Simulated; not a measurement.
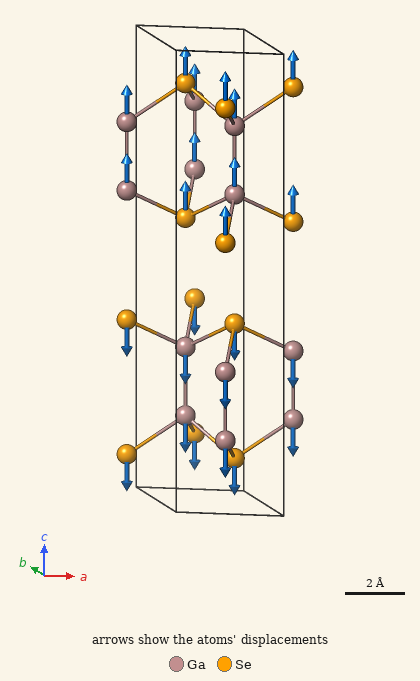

One vibrational mode of crystalline GaSe at the zone centre. The blue arrows are the displacements of the atoms (eigenvector over the root of the mass), of arbitrary overall length and sign. Style: ball-and-stick. Shown: the cell of the calculation, slightly off an axis.

Computed with an electronic-structure code, DFT PBEsol, scalar-relativistic, plane waves, PAW.

Input file:
```yaml
crystal:
  lattice:
    - [3.7459950256, 0.0, 0.0]
    - [-1.8729975128, 3.2441268546, 0.0]
    - [0.0, 0.0, 16.3831144274]
  atoms:
    - { symbol: Ga, position: [0.3333333333, 0.6666666667, 0.1757726818] }
    - { symbol: Ga, position: [0.6666666667, 0.3333333333, 0.6757726818] }
    - { symbol: Ga, position: [0.3333333333, 0.6666666667, 0.3242273182] }
    - { symbol: Ga, position: [0.6666666667, 0.3333333333, 0.8242273182] }
    - { symbol: Se, position: [0.3333333333, 0.6666666667, 0.6042074109] }
    - { symbol: Se, position: [0.6666666667, 0.3333333333, 0.1042074109] }
    - { symbol: Se, position: [0.3333333333, 0.6666666667, 0.8957925891] }
    - { symbol: Se, position: [0.6666666667, 0.3333333333, 0.3957925891] }
basis:
  ecutwfc: 420
kpoints:
  mp_grid: { grid: [12, 12, 2] }
hamiltonian:
  xc: pbesol
scf:
  occupations: { method: fixed }
output:
  eigenvalues: true
phonons:
  method: dfpt
  dielectric: true
  rigid_motions: translations
  eigenvectors: true
```

Launched with:
```bash
dft run input.yaml --threads 2 --pin off --max-ram 7168MiB --backend cpu --events-out ev --progress --plain --runs-dir out
```

Frequencies are those without the non-analytic (LO–TO) term.

What mode is this, and where does it lie in the spectrum?

This is the B₁g mode at 22 cm⁻¹, optical level 2 of 11, counted from below (close levels taken together), silent by symmetry (neither infrared- nor Raman-active). All motion is along c; whole layers move rigidly against one another; the kinetic energy is shared as Se 53 %, Ga 47 %.

Cost: the PBEsol phonon run behind this took 15 min (wall time) on 2 threads of Arm Neoverse V2, with a peak memory of 4.5 GiB. The host was shared, so the time is rough. The program was a development build.
